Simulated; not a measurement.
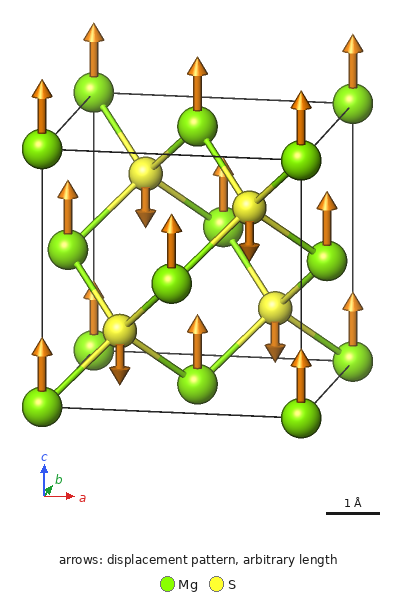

The lowest optical mode of a crystal of MgS relaxed at 40 GPa, space group F-43m (No. 216), at the zone centre. The orange arrows give the relative displacements of the atoms. Style: ball-and-stick. Shown: the conventional cell (4 times the calculation's cell), slightly off an axis. Lengths and directions refer to the drawn axes.

All numbers below come from DFT LDA, scalar-relativistic, plane waves, PAW.

The input:
```yaml
crystal:
  lattice:
    - [0.0, 2.5031878203, 2.5031878203]
    - [2.5031878203, 0.0, 2.5031878203]
    - [2.5031878203, 2.5031878203, 0.0]
  atoms:
    - { symbol: Mg, position: [0.0, 0.0, 0.0] }
    - { symbol: S, position: [0.75, 0.75, 0.75] }
basis:
  ecutwfc: 420
kpoints:
  mp_grid: { grid: [8, 8, 8] }
hamiltonian:
  xc: lda
scf:
  occupations: { method: fixed }
output:
  eigenvalues: true
phonons:
  method: dfpt
  dielectric: true
  rigid_motions: translations
  eigenvectors: true
```

Run as
```bash
dft run input.yaml --threads 1 --pin off --max-ram 1228MiB --backend cpu --events-out ev --progress --plain --runs-dir out
```

Frequencies are those without the non-analytic (LO–TO) term.

Question: Is this crystal at a minimum with respect to the drawn distortion?

Answer: Yes: this softest mode has a real frequency, and so have all others here. That speaks for this wave vector alone: the rest of the zone isn't judged here. This is the T₂ mode (triply degenerate; one member of the set is drawn) at 545 cm⁻¹, the only optical level, infrared- and Raman-active by symmetry. The Mg sublattice moves against the S sublattice, along c; the kinetic energy is shared as Mg 57 %, S 43 %. Its infrared intensity is 14 (D/Å)²/amu for the set. The value is the transverse one; the longitudinal partner lies at 607 cm⁻¹.

The LDA phonon run behind this took 48 s of wall time on one thread of Arm Neoverse N1, with a peak memory of 0.4 GiB. The host was shared, so the time is rough. The program was a development build.
